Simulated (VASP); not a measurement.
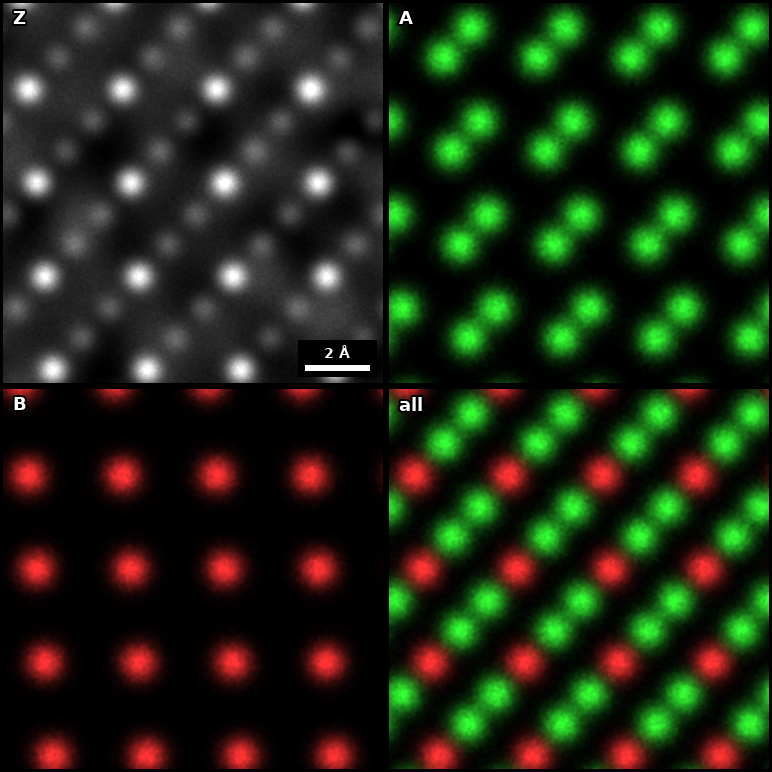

Ti2Pd (I4/mmm, No. 139) along [111]. Panel Z: Simulated incoherent Z contrast: every atom adds Z^1.7 spread by a probe of 0.69 Å full width; channelling and multiple scattering are left out. The probe carries 25 % of its weight in a tail 2.5 times as wide. Shot noise and the speckle of an amorphous layer were added. The other panels are simulated element maps (the number of atoms of one element along the beam, blurred by 0.9 Å, with counting noise; each on its own scale, no channelling); the last overlays them. Structure used: an entry of the Crystallography Open Database, as set up for an electronic-structure calculation.

```cif
data_structure
_symmetry_space_group_name_H-M 'P 1'
_symmetry_Int_Tables_number 1
_cell_length_a 3.0900
_cell_length_b 3.0900
_cell_length_c 10.0540
_cell_angle_alpha 90.000
_cell_angle_beta 90.000
_cell_angle_gamma 90.000
_cell_volume 96.00
loop_
_atom_site_label
_atom_site_type_symbol
_atom_site_fract_x
_atom_site_fract_y
_atom_site_fract_z
_atom_site_occupancy
Pd1 Pd 0.00000 0.00000 0.00000 1
Ti1 Ti 0.50000 0.50000 0.16000 1
Ti2 Ti 0.00000 0.00000 0.34000 1
Pd2 Pd 0.50000 0.50000 0.50000 1
Ti3 Ti 0.00000 0.00000 0.66000 1
Ti4 Ti 0.50000 0.50000 0.84000 1
```

Which element does each lettered map show?

Answer. A: Ti, B: Pd. The projected cell (2.96 × 2.96 Å, 95°) holds 3 columns: 2 of Ti and 1 of Pd. No column is shared by two of the mapped elements.

The PBE single point behind this (3 atoms in its input) took 4.7 min of wall time on one MPI rank of Intel Xeon Platinum 8488C (Sapphire Rapids). The command was `mpirun -np 1 vasp_std > vasp.out`. The host was shared with other jobs.
